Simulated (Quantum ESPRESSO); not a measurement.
# Energy of TiO2 along an even scaling of the cell

System: TiO2 (P4₂/mnm, 6 atoms in the cell).
Method: Kohn-Sham DFT of a periodic cell, LDA, GBRV 1.5 LDA, no spin polarisation (Quantum ESPRESSO 7.5).

The 7 runs differ only in the geometry, by an even scaling of the cell at fixed fractional positions. The structure derives from a Materials Project entry.

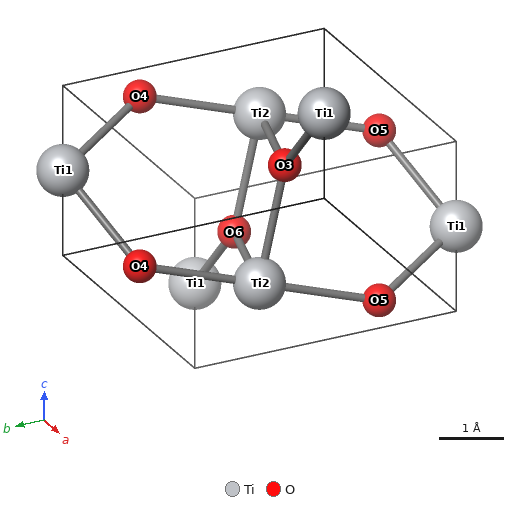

Figure 1. The structure of run 4 (ball-and-stick view of the cell of the calculation, seen at an oblique angle; atoms are numbered from 1 in the order of the input). An atom can appear more than once, as a periodic image.

**Input of run 4**
```
&CONTROL
  calculation = 'scf'
  prefix = 'pwscf'
  outdir = './tmp'
  pseudo_dir = './pseudo'
  tstress = .true.
  disk_io = 'nowf'
/
&SYSTEM
  ibrav = 0
  nat = 6
  ntyp = 2
  ecutwfc = 45
  ecutrho = 360
  nbnd = 33
  occupations = 'smearing'
  smearing = 'fd'
  degauss = 0.00367493
/
&ELECTRONS
  conv_thr = 1.2d-09
  electron_maxstep = 120
  mixing_beta = 0.5
/
ATOMIC_SPECIES
Ti    47.8670 ti_lda_v1.4.uspp.F.UPF
O     15.9990 o_lda_v1.2.uspp.F.UPF
CELL_PARAMETERS angstrom
   4.5998373239    0.0000000000    0.0000000000
   0.0000000000    4.5998373239    0.0000000000
   0.0000000000    0.0000000000    2.9592135600
ATOMIC_POSITIONS crystal
Ti     0.0000000000    0.0000000000    0.5000000000
Ti     0.5000000000    0.5000000000    0.0000000000
O      0.3043213200    0.3043213200    0.5000000000
O      0.1956786800    0.8043213200    0.0000000000
O      0.8043213200    0.1956786800    0.0000000000
O      0.6956786800    0.6956786800    0.5000000000
K_POINTS automatic
6 6 9 0 0 0
```

Command:
```bash
OMP_NUM_THREADS=1 mpirun -n 2 pw.x -nk 2 -in pw.in > pw.out
```

Lattice vectors (Å) and fractional positions of run 4:
```
   4.599837    0.000000    0.000000
   0.000000    4.599837    0.000000
   0.000000    0.000000    2.959214
Ti  0.000000  0.000000  0.500000
Ti  0.500000  0.500000  0.000000
O   0.304321  0.304321  0.500000
O   0.195679  0.804321  0.000000
O   0.804321  0.195679  0.000000
O   0.695679  0.695679  0.500000
```

Run 2 differs from it as follows:
```diff
-   4.5998373239    0.0000000000    0.0000000000
-   0.0000000000    4.5998373239    0.0000000000
-   0.0000000000    0.0000000000    2.9592135600
+   4.5376697393    0.0000000000    0.0000000000
+   0.0000000000    4.5376697393    0.0000000000
+   0.0000000000    0.0000000000    2.9192192849
```

**Results, with one run withheld**

```csv
run,volume per atom (Å³),"free energy per atom, from the lowest run given (meV)",pressure (GPa),gap on the mesh (eV)
1,9.809,5.63,7.81,1.93
2,10.018,?,?,?
3,10.227,0.00,−3.51,1.83
4,10.435,7.50,−8.31,1.78
5,10.644,20.94,−12.60,1.74
6,10.853,39.68,−16.45,1.69
7,11.062,63.19,−19.91,1.65
```

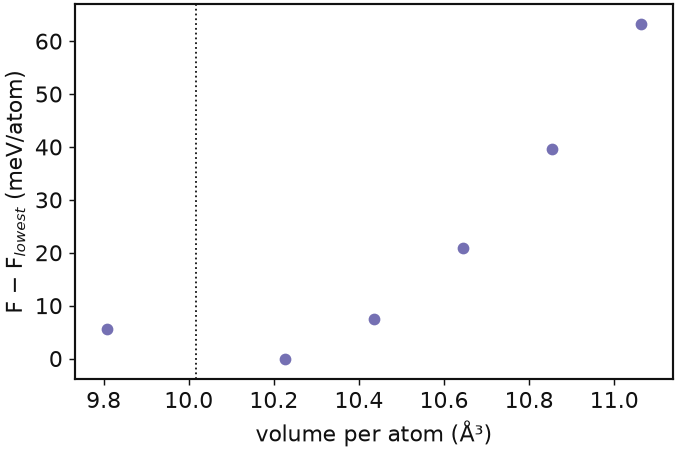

Figure 2. Free energy per atom of the runs given; the dotted line marks run 2.

Estimate the energy of run 2 from the others.

A cubic polynomial in V^(−2/3) (the Birch–Murnaghan form), fitted to the 6 runs given, misses them by at most 0.01 meV per atom. With x = V^(−2/3) − 0.20866 Å⁻², it reads F = 10.574 − 4390.9 x + 4.0091e+05 x² + 4.0498e+05 x³ (meV per atom). At run 2 it gives −0.89 meV per atom, and the run itself gives −0.86. The slope of the fit gives a pressure −dF/dV of 2.05 GPa there, and the run prints 1.85 GPa. The two needn't agree exactly: the fit is approximate, and the printed stress is taken on a finite basis. The fit has its minimum at 10.095 Å³ per atom, where V d²F/dV² gives 264 GPa. Cell shape and fractional positions are held, so this is the stiffness under even scaling; the relaxed bulk modulus wasn't computed. The gap on the mesh goes, without turning, from 1.93 eV in run 1 to 1.65 eV in run 7; run 2 has 1.88 eV. These are gaps of this functional on this mesh, which can miss the band edges; they aren't the measured gap.

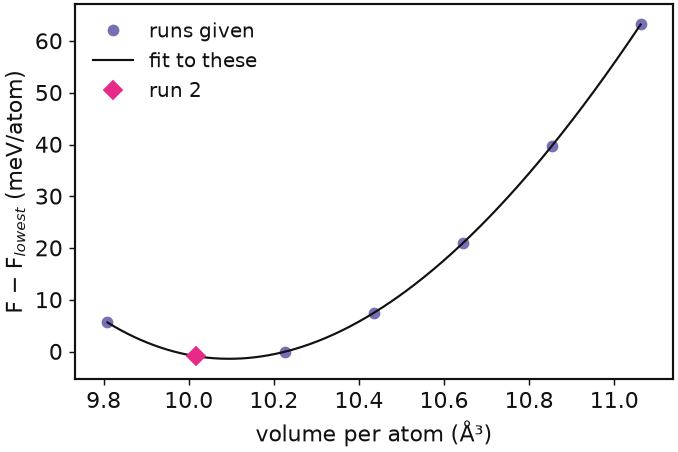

Figure 3. The fit and the withheld run.

**Some lines of the output (run 2)**
```
[...]
     total energy              =    -367.94374457 Ry
     total energy              =    -367.67235171 Ry
     total energy              =    -368.41123412 Ry
     total energy              =    -368.42590003 Ry
     total energy              =    -368.42744199 Ry
     total energy              =    -368.42749212 Ry
     total energy              =    -368.42749728 Ry
     total energy              =    -368.42749788 Ry
     total energy              =    -368.42749787 Ry
     the Fermi energy is    10.2443 ev
!    total energy              =    -368.42749788 Ry
     The total energy is F=E-TS. E is the sum of the following terms:
     Computing stress (Cartesian axis) and pressure
          total   stress  (Ry/bohr**3)                   (kbar)     P=       18.47
```

Notes on the run: negative rho.

Run times: 7 timed runs behind this (LDA single point; inputs of 6 atoms) took 35 to 47 s of wall time each (median 38 s), on 2 MPI ranks of Intel Xeon Platinum 8259CL (Skylake/Cascade Lake). The hosts were shared with other jobs, which can slow a run.
